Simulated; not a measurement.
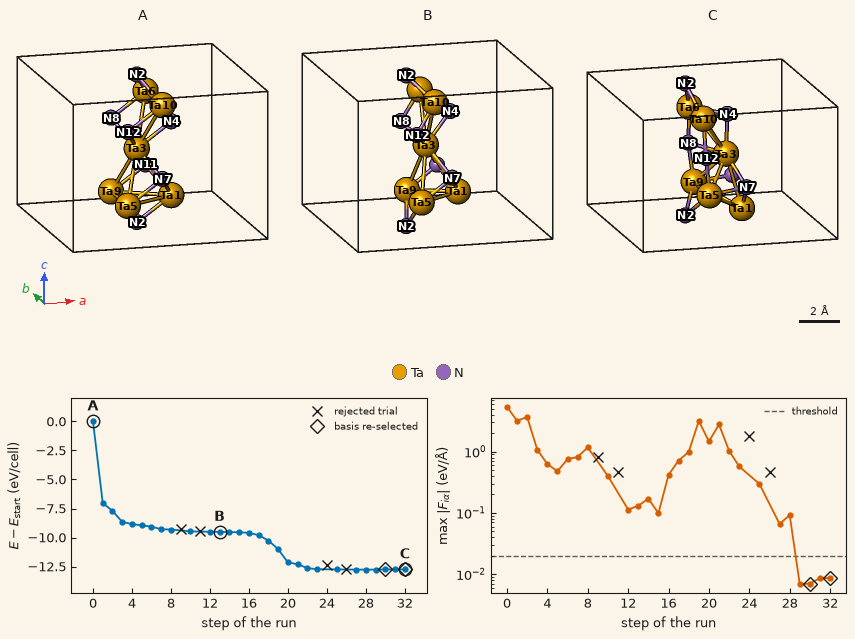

Frames of a relaxation of a wire of composition TaN, marked on the history of the run. Style: ball-and-stick. Shown: the cell of the calculation, with the vacuum cut short, slightly off an axis.

Case: wire along [1 1 1], 12 atoms a period.

Level of theory: DFT PBE, scalar-relativistic, plane waves, PAW.

Input
```yaml
crystal:
  lattice:
    - [11.7, 0.0, 0.0]
    - [0.0, 12.4, 0.0]
    - [0.0, 0.0, 7.6509352989]
  atoms:
    - { symbol: Ta, position: [0.6155988939, 0.5, 0.1666666667] }
    - { symbol: "N", position: [0.4614670354, 0.5, 0.0] }
    - { symbol: Ta, position: [0.4614670354, 0.5, 0.5] }
    - { symbol: "N", position: [0.6155988939, 0.5, 0.6666666667] }
    - { symbol: Ta, position: [0.3844011061, 0.3740531752, 0.1666666667] }
    - { symbol: Ta, position: [0.5385329646, 0.6259468248, 0.8333333333] }
    - { symbol: "N", position: [0.5385329646, 0.3740531752, 0.3333333333] }
    - { symbol: "N", position: [0.3844011061, 0.6259468248, 0.6666666667] }
    - { symbol: Ta, position: [0.3844011061, 0.6259468248, 0.1666666667] }
    - { symbol: Ta, position: [0.5385329646, 0.3740531752, 0.8333333333] }
    - { symbol: "N", position: [0.5385329646, 0.6259468248, 0.3333333333] }
    - { symbol: "N", position: [0.3844011061, 0.3740531752, 0.6666666667] }
basis:
  ecutwfc: 420
kpoints:
  mp_grid: { grid: [1, 1, 7] }
hamiltonian:
  xc: pbe
scf:
  occupations: { method: gaussian, width: 0.05 }
output:
  forces: true
  stress: true
  eigenvalues: true
  populations: true
  write_density: true
  write_potential: true
  elf: true
  volumetric_format: npy
relax:
  adjacent_minimum: "off"
  f_tol: 0.02
  max_steps: 45
  cell: { fix: [a, b, alpha, beta, gamma], stress_tol: 0.03 }
```

Launched with:
```bash
dft run input.yaml --threads 4 --pin off --max-ram 11264MiB --backend cpu --events-out ev --progress --plain --runs-dir out
```

What happens along the run?

The largest moves relative to the centre of the atoms, 1.47 Å, are those of Ta6 and Ta10. By element the largest moves are Ta 1.47 Å, N 1.22 Å. Along the periodic axis the drawn cell goes c 7.651 → 6.843 Å (−10.6 %). Some distances before and after: N8–Ta9 3.825 → 2.020 Å, Ta1–N4 3.825 → 2.053 Å, Ta1–N2 2.209 → 2.970 Å, Ta6–Ta10 3.123 → 2.573 Å. New near contacts form, among them: N8–Ta9 (3.83 → 2.02 Å), Ta1–N4 (3.83 → 2.05 Å), Ta5–N12 (3.83 → 2.02 Å). Near contacts open, among them: Ta1–N2 (2.21 → 2.97 Å). Bond angles that change, for instance: Ta5–N2–Ta6 180.0° → 139.9°, N2–Ta9–N11 90.0° → 115.5°, Ta6–N2–Ta10 90.0° → 75.4°. The energy falls by 12.748 eV per cell of the calculation in 26 accepted moves (32 points after the start). The largest force component goes from 5.4 to 0.0086 eV/Å. The line search rejected the trial steps at points 9, 11, 24, 26 of the run, counted from 0. At 2 points the geometry stayed and the basis and grid were re-selected for the new cell (energy shift of 17.6 meV per cell of the calculation at most each time). Energy changes below include the shifts from bases selected anew. From step 0 to 13: N2 moves most (0.83 Å), energy −9.516 eV per cell of the calculation. From step 13 to 32: Ta atoms move most (0.83 Å), energy −3.232 eV per cell of the calculation.

```tsv
step	E − E(0), meV/atom	largest force component, eV/Å	note
0	0.00	5.4261	
1	-585.58	3.1800	
2	-642.04	3.6774	
3	-721.57	1.0811	
4	-736.21	0.6276	
5	-746.38	0.4785	
6	-754.96	0.7536	
7	-774.02	0.8189	
8	-775.84	1.1720	
9	-772.49	0.8286	rejected
10	-789.25	0.3992	
11	-788.62	0.4679	rejected
12	-791.80	0.1137	
13	-792.99	0.1303	
15	-795.55	0.0986	
16	-799.94	0.4178	
17	-816.17	0.7163	
18	-854.70	0.9906	
19	-916.98	3.1711	
20	-1011.61	1.4657	
22	-1053.14	1.0331	
23	-1060.90	0.5726	
24	-1033.16	1.8271	rejected
25	-1062.38	0.2976	
26	-1061.00	0.4696	rejected
27	-1063.65	0.0660	
29	-1063.80	0.0068	
30	-1062.33	0.0070	same geometry, new basis
31	-1062.37	0.0086	
32	-1062.34	0.0086	same geometry, new basis
```

Timing: the PBE cell relaxation behind this (12 atoms in its input) needed 4 min (wall time) on 4 threads of Intel Xeon 6975P-C (Granite Rapids), with a peak memory of 1.8 GiB. The host was shared, so the time is rough. The program was a development build.
